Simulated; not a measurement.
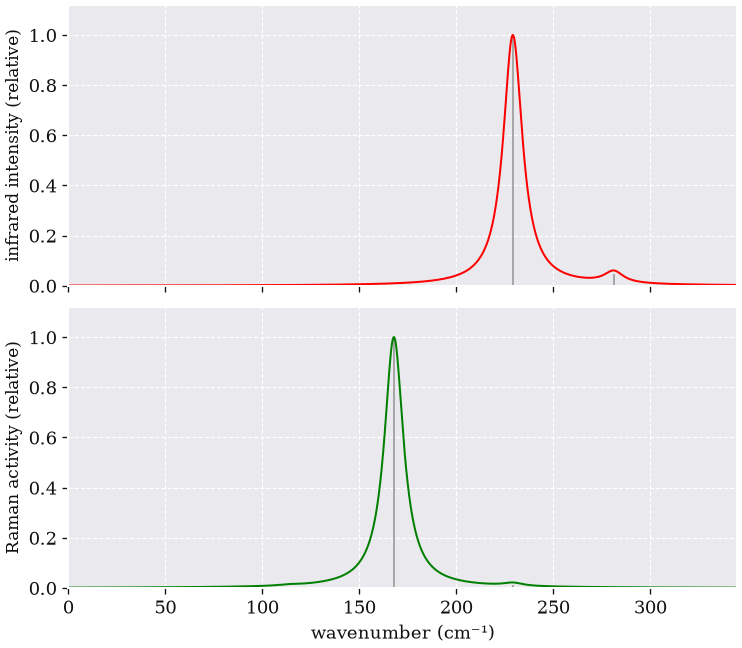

The figure shows the infrared and Raman spectrum of the zone-centre phonons for Te₂Mo, space group P6_3/mmc (No. 194). Lines are broadened by Lorentzians of 12 cm⁻¹ full width; each panel is scaled to its strongest line. These are zero-field (TO) frequencies; inactive modes don't show.

The given structure:
```cif
data_structure
_symmetry_space_group_name_H-M 'P 1'
_symmetry_Int_Tables_number 1
_cell_length_a 3.5566
_cell_length_b 3.5566
_cell_length_c 15.3429
_cell_angle_alpha 90.000
_cell_angle_beta 90.000
_cell_angle_gamma 120.000
_cell_volume 168.08
loop_
_atom_site_label
_atom_site_type_symbol
_atom_site_fract_x
_atom_site_fract_y
_atom_site_fract_z
_atom_site_occupancy
Te1 Te 0.33333 0.66667 0.63215 1
Te2 Te 0.66667 0.33333 0.13215 1
Te3 Te 0.33333 0.66667 0.86785 1
Te4 Te 0.66667 0.33333 0.36785 1
Mo1 Mo 0.33333 0.66667 0.25000 1
Mo2 Mo 0.66667 0.33333 0.75000 1
```

Calculation: static Raman activity and infrared intensity of zone-centre phonons of an insulator with atoms at rest in the given cell, summed over the level, zero field, imaginary frequencies are negative; plane waves with PAW datasets. Level: PBE, no spin polarisation.

```csv
setting,value
wave cutoff,420 eV
k mesh,12×12×2
occupations,fixed
pressure,0 GPa
```

**Which are the strongest infrared lines?**

The strongest infrared line is at 229.1 cm⁻¹, and no other reaches 6 % of it.

**Which are the strongest Raman lines?**

The strongest Raman line is at 167.8 cm⁻¹, and no other reaches 6 % of it.

Keep in mind: weakly bound, no dispersion correction.

The computed values:

| frequency (cm⁻¹) | degeneracy | infrared ((D/Å)²/amu) | Raman (Å⁴/amu) |
| --- | --- | --- | --- |
| 10.6 | 2 | 0 | 0.64 |
| 10.9 | 1 | 0 | 0 |
| 113.9 | 2 | 0 | 0 |
| 114.2 | 2 | 0 | 4.42 |
| 167.7 | 1 | 0 | 0 |
| 167.8 | 1 | 0 | 1360 |
| 229.1 | 2 | 13.4 | 0 |
| 229.2 | 2 | 0 | 16.9 |
| 281.1 | 1 | 0.641 | 0 |
| 283.4 | 1 | 0 | 0 |

Timing: the PBE phonon run behind this needed 21 min on 2 threads of AMD EPYC 9R45 (Zen 5), with a peak memory of 3.6 GiB. Launch command: `dft run input.yaml --threads 2 --pin off --max-ram 6144MiB --backend cpu --events-out ev --progress --plain --runs-dir out`. The host was shared with other jobs. The program was a development build.
